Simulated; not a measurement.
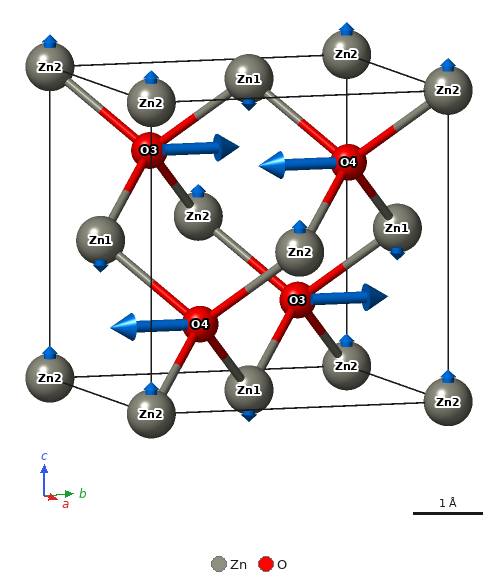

One vibrational mode of solid ZnO at the zone centre of a doubled cell. The blue arrows are the displacements of the atoms (eigenvector over the root of the mass), of arbitrary overall length and sign. The picture is a ball-and-stick view of the conventional cell (2 times the calculation's cell), seen slightly off an axis. Lengths and directions refer to the drawn axes.

Theory: DFT PBEsol, scalar-relativistic, plane waves, PAW.

The input:
```yaml
crystal:
  lattice:
    - [0.0, -2.2743669985, -2.2743669985]
    - [0.0, 2.2743669985, -2.2743669985]
    - [4.5487339971, 0.0, 0.0]
  atoms:
    - { symbol: Zn, position: [0.5, 0.5, 0.5] }
    - { symbol: Zn, position: [0.0, 0.0, 0.0] }
    - { symbol: O, position: [0.0, 0.5, 0.25] }
    - { symbol: O, position: [0.5, 0.0, 0.75] }
basis:
  ecutwfc: 420
kpoints:
  mp_grid: { grid: [10, 10, 8] }
hamiltonian:
  xc: pbesol
scf:
  occupations: { method: gaussian, width: 0.05 }
output:
  eigenvalues: true
phonons:
  method: fd
  supercell: [1, 1, 1]
  amplitude: 0.02
  eigenvectors: true
  dielectric: false
```

Run as
```bash
dft run input.yaml --threads 2 --pin off --max-ram 5120MiB --backend cpu --events-out ev --progress --plain --runs-dir out
```

Frequencies are those without the non-analytic (LO–TO) term.

Q: Give the character and frequency of this mode.

A: This is a doubly degenerate mode (one member of the set is drawn) at 14.0 THz, level 4 of 5, counted from below (the three translations aside). Atoms of one kind move against one another, with no net shift of any sublattice; the kinetic energy is shared as O 90 %, Zn 10 %. It changes sign from one half of the doubled cell to the other: it belongs to the zone boundary, q = (0, 1/2, 1/2) in the reciprocal vectors of the undoubled cell.

Cost: the PBEsol phonon run behind this took 51 s of wall time on 2 threads of Arm Neoverse V1, with a peak memory of 0.69 GiB. The host was shared, and the program was a development build.
